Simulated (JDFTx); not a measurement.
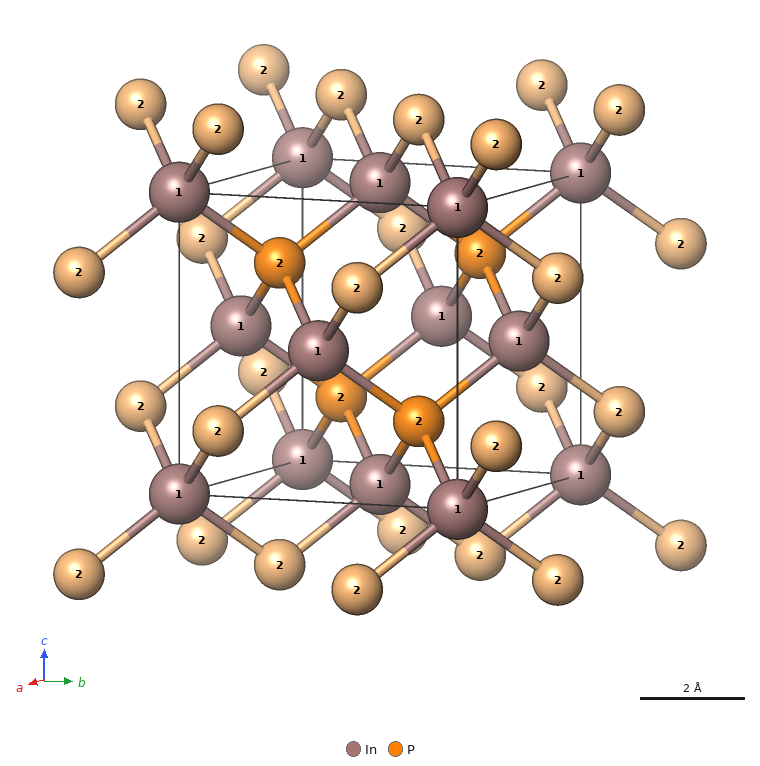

The structure (ball-and-stick view of the cell 4 times as large as that of the calculation, set on its symmetry axes, seen slightly off an axis; neighbours outside the cell are drawn fainter; atoms are numbered from 1 in the order of the input). Near neighbours in the crystal (not all of them lie inside the picture): In has 4 P at 2.54 Å; P has 4 In at 2.54 Å.

# Converge calculation, with input and output: InP

InP (F-43m, 2 atoms in the cell), computed with Kohn-Sham DFT of a periodic cell, PBE, PseudoDojo-SR-PBE-0.5-stringent, no spin polarisation (JDFTx 1.7.0 (patched build)).

The structure derives from an entry of the Crystallography Open Database.

Output
```
*************** JDFTx 1.7.0 (patched build) ***************

Input parsed successfully to the following command list (including defaults):
[... the input with its defaults ...]

---------- Setting up symmetries ----------

Found 48 point-group symmetries of the bravais lattice
Found 24 space-group symmetries with basis
Applied RMS atom displacement 0 bohrs to make symmetries exact.

---------- Initializing the Grid ----------
R =
[            0      5.53784      5.53784  ]
[      5.53784            0      5.53784  ]
[      5.53784      5.53784            0  ]
unit cell volume = 339.666
G =
[  -0.567295   0.567295   0.567295  ]
[   0.567295  -0.567295   0.567295  ]
[   0.567295   0.567295  -0.567295  ]
Minimum fftbox size, Smin = [  64  64  64  ]
Chosen fftbox size, S = [  64  64  64  ]

---------- Initializing tighter grid for wavefunction operations ----------
R =
[            0      5.53784      5.53784  ]
[      5.53784            0      5.53784  ]
[      5.53784      5.53784            0  ]
unit cell volume = 339.666
G =
[  -0.567295   0.567295   0.567295  ]
[   0.567295  -0.567295   0.567295  ]
[   0.567295   0.567295  -0.567295  ]
Minimum fftbox size, Smin = [  48  48  48  ]
Chosen fftbox size, S = [  48  48  48  ]

---------- Exchange Correlation functional ----------
Initalized PBE GGA exchange.
Initalized PBE GGA correlation.

---------- Setting up pseudopotentials ----------
Width of ionic core gaussian charges (only for fluid interactions / plotting) set to 0

Reading pseudopotential file 'pseudo/In.upf':
  'In' pseudopotential, 'PBE' functional
  Generated using ONCVPSP code by D. R. Hamann
  21 valence electrons, 5 orbitals, 6 projectors, 1001 radial grid points, with lMax = 2
    4S    l: 0   occupation:  2.0   eigenvalue: -4.397411
    4P    l: 1   occupation:  6.0   eigenvalue: -2.871232
    4D    l: 2   occupation: 10.0   eigenvalue: -0.684392
    5S    l: 0   occupation:  2.0   eigenvalue: -0.301765
    5P    l: 1   occupation:  1.0   eigenvalue: -0.092561
  Core radius for overlap checks: 1.60 bohrs.

Reading pseudopotential file 'pseudo/P.upf':
  'P' pseudopotential, 'PBE' functional
  Generated using ONCVPSP code by D. R. Hamann
  5 valence electrons, 2 orbitals, 6 projectors, 1001 radial grid points, with lMax = 2
    3S    l: 0   occupation:  2.0   eigenvalue: -0.513364
    3P    l: 1   occupation:  3.0   eigenvalue: -0.202372
  Core radius for overlap checks: 1.66 bohrs.

Initialized 2 species with 2 total atoms.

Folded 1 k-points by 1x1x1 to 1 k-points.

---------- Setting up k-points, bands, fillings ----------
No reducable k-points.
Computing the number of bands and number of electrons
Calculating initial fillings.
nElectrons:  26.000000   nBands: 19   nStates: 1

----- Setting up reduced wavefunction bases (one per k-point) -----
average nbasis = 4279.000 , ideal nbasis = 4259.136

---------- Setting up ewald sum ----------
Optimum gaussian width for ewald sums = 2.515192 bohr.
Real space sum over 1331 unit cells with max indices [  5  5  5  ]
Reciprocal space sum over 2197 terms with max indices [  6  6  6  ]

---------- Allocating electronic variables ----------
Initializing wave functions:  linear combination of atomic orbitals
Note: number of bands (19) exceeds available atomic orbitals (17)
In pseudo-atom occupations:   s ( 2 2 )  p ( 6 1 )  d ( 10 )
P pseudo-atom occupations:   s ( 2 )  p ( 3 )
	FillingsUpdate:  mu: +0.443809418  nElectrons: 26.000000
LCAOMinimize: Iter:   0  F: -196.2992351985934079  |grad|_K:  3.316e-02  alpha:  1.000e+00
	FillingsUpdate:  mu: +0.431613917  nElectrons: 26.000000
LCAOMinimize: Iter:   1  F: -196.3646637277615241  |grad|_K:  2.694e-02  alpha:  1.691e-01  linmin: -2.400e-01  cgtest:  8.653e-01
LCAOMinimize: Encountered beta<0, resetting CG.
[... 20 lines of inner loops ...]
	FillingsUpdate:  mu: +0.378851873  nElectrons: 26.000000
LCAOMinimize: Iter:   9  F: -196.4475687145526877  |grad|_K:  2.070e-07  alpha:  8.863e-01  linmin: -1.889e-02  cgtest:  6.067e-01
LCAOMinimize: Encountered beta<0, resetting CG.
LCAOMinimize: Converged (|Delta F|<1.000000e-06 for 2 iters).

-------- Electronic minimization -----------
Will mix electronic density at each iteration.
	FillingsUpdate:  mu: +0.378851873  nElectrons: 26.000000
	FillingsUpdate:  mu: +0.366177767  nElectrons: 26.000000
SCF: Cycle:  0   F: -196.516632313898754   dF: -6.906e-02   |Residual|: 8.137e-02   |deigs|: 5.480e-02
	FillingsUpdate:  mu: +0.359163099  nElectrons: 26.000000
SCF: Cycle:  1   F: -196.525593193389369   dF: -8.961e-03   |Residual|: 5.596e-02   |deigs|: 1.134e-02
	FillingsUpdate:  mu: +0.359031311  nElectrons: 26.000000
SCF: Cycle:  2   F: -196.525807314016845   dF: -2.141e-04   |Residual|: 3.212e-02   |deigs|: 3.245e-03
	FillingsUpdate:  mu: +0.360582479  nElectrons: 26.000000
SCF: Cycle:  3   F: -196.525927531783736   dF: -1.202e-04   |Residual|: 5.216e-03   |deigs|: 2.865e-03
	FillingsUpdate:  mu: +0.361870854  nElectrons: 26.000000
SCF: Cycle:  4   F: -196.525955208947039   dF: -2.768e-05   |Residual|: 2.527e-03   |deigs|: 1.370e-03
	FillingsUpdate:  mu: +0.361675796  nElectrons: 26.000000
SCF: Cycle:  5   F: -196.525955510273178   dF: -3.013e-07   |Residual|: 1.460e-03   |deigs|: 5.233e-04
	FillingsUpdate:  mu: +0.362193511  nElectrons: 26.000000
SCF: Cycle:  6   F: -196.525959922670495   dF: -4.412e-06   |Residual|: 9.383e-04   |deigs|: 3.497e-04
	FillingsUpdate:  mu: +0.362225154  nElectrons: 26.000000
SCF: Cycle:  7   F: -196.525960079499669   dF: -1.568e-07   |Residual|: 6.683e-04   |deigs|: 9.196e-05
	FillingsUpdate:  mu: +0.362376908  nElectrons: 26.000000
SCF: Cycle:  8   F: -196.525960259488897   dF: -1.800e-07   |Residual|: 5.169e-04   |deigs|: 2.825e-04
	FillingsUpdate:  mu: +0.362359024  nElectrons: 26.000000
SCF: Cycle:  9   F: -196.525960373021945   dF: -1.135e-07   |Residual|: 1.690e-04   |deigs|: 9.211e-05
	FillingsUpdate:  mu: +0.362354328  nElectrons: 26.000000
SCF: Cycle: 10   F: -196.525960379133181   dF: -6.111e-09   |Residual|: 1.365e-04   |deigs|: 4.212e-06
	FillingsUpdate:  mu: +0.362347672  nElectrons: 26.000000
SCF: Cycle: 11   F: -196.525960388716584   dF: -9.583e-09   |Residual|: 5.907e-05   |deigs|: 4.154e-05
	FillingsUpdate:  mu: +0.362348963  nElectrons: 26.000000
SCF: Cycle: 12   F: -196.525960389770972   dF: -1.054e-09   |Residual|: 3.517e-05   |deigs|: 7.546e-06
	FillingsUpdate:  mu: +0.362348805  nElectrons: 26.000000
SCF: Cycle: 13   F: -196.525960390089807   dF: -3.188e-10   |Residual|: 2.785e-05   |deigs|: 2.265e-06
	FillingsUpdate:  mu: +0.362350419  nElectrons: 26.000000
SCF: Cycle: 14   F: -196.525960390515394   dF: -4.256e-10   |Residual|: 2.667e-06   |deigs|: 6.931e-06
SCF: Converged (|Delta E|<1.000000e-09 for 2 iters).

Setting wave functions to eigenvectors of Hamiltonian
Converging empty states (this may take a while): |deigs|: 1.364e-06

# Stress tensor in Cartesian coordinates [Eh/a0^3]:
[  -0.00156205            0            0  ]
[            0  -0.00156205            0  ]
[            0            0  -0.00156205  ]

# Ionic positions in lattice coordinates:
ion In   0.000000000000000   0.000000000000000   0.000000000000000 1
ion P   0.750000000000000   0.750000000000000   0.750000000000000 1

# Forces in Cartesian coordinates:
force In   0.000000000000000  -0.000000000000000   0.000000000000000 1
force P   0.000000000000000  -0.000000000000000   0.000000000000000 1

# Energy components:
   Eewald =     -104.0546168680205170
       EH =       74.6289215154597088
     Eloc =     -201.5253378483363633
      Enl =      -15.9929014370258944
      Exc =      -30.2994462976864227
 Exc_core =        9.3084146932682916
       KE =       71.4131680717175215
-------------------------------------
     Etot =     -196.5217981706236969
       TS =        0.0041622198917026
-------------------------------------
        F =     -196.5259603905153938

IonicMinimize: Iter:   0  F: -196.525960390515394  |grad|_K:  8.694e-43
IonicMinimize: Converged (|grad|_K<1.000000e-04).

#--- Lowdin population analysis ---
# oxidation-state In +1.192
# oxidation-state P -1.087

Dumping 'run.eigStats' ...
	eMin: -3.934307 at state 0 ( [ +0.000000 +0.000000 +0.000000 ] spin 0 )
	HOMO: +0.357244 at state 0 ( [ +0.000000 +0.000000 +0.000000 ] spin 0 )
	mu  : +0.362350
	LUMO: +0.365194 at state 0 ( [ +0.000000 +0.000000 +0.000000 ] spin 0 )
	eMax: +0.678456 at state 0 ( [ +0.000000 +0.000000 +0.000000 ] spin 0 )
	HOMO-LUMO gap: +0.007950
	Optical gap  : +0.007950 at state 0 ( [ +0.000000 +0.000000 +0.000000 ] spin 0 )
Done!
```

The run was set up as follows.

Input
```
lattice \
    0.0000000000     5.5378424082     5.5378424082 \
    5.5378424082     0.0000000000     5.5378424082 \
    5.5378424082     5.5378424082     0.0000000000
coords-type Lattice
ion In     0.0000000000     0.0000000000     0.0000000000 1
ion P      0.7500000000     0.7500000000     0.7500000000 1

ion-species pseudo/In.upf
ion-species pseudo/P.upf
elec-cutoff 41 328
elec-ex-corr gga-PBE
kpoint-folding 1 1 1
elec-smearing Fermi 0.0018374661
elec-n-bands 19
electronic-SCF nIterations 100 energyDiffThreshold 1e-09
electronic-minimize nIterations 30 energyDiffThreshold 1e-7
converge-empty-states yes
forces-output-coords Cartesian

dump-name run.$VAR
dump End Ecomponents EigStats BandEigs Kpoints Forces Stress
```

Run as:
```bash
jdftx -c 1 -i InP.in -o InP.out
```

Key numbers

- outcome: converged
- space group (tolerance 0.01 Å): F-43m (216)
- electrons treated: 26
- free energy: −5347.7438 eV
- Fermi energy: 9.860 eV
- gap on the k-point mesh: 0.22 eV
- pressure: 45.96 GPa
- largest force (length of the vector): under 0.001 eV/Å
- hardware: 1 thread of Arm Neoverse V1, 24 GiB of memory available, shared host
- wall time: 11 s
- peak memory: 0.12 GiB

Remarks

Settings noted for this run: k_mesh set to [1, 1, 1]. The settings depart from the standard set-up of this series, which can bear on the numbers.
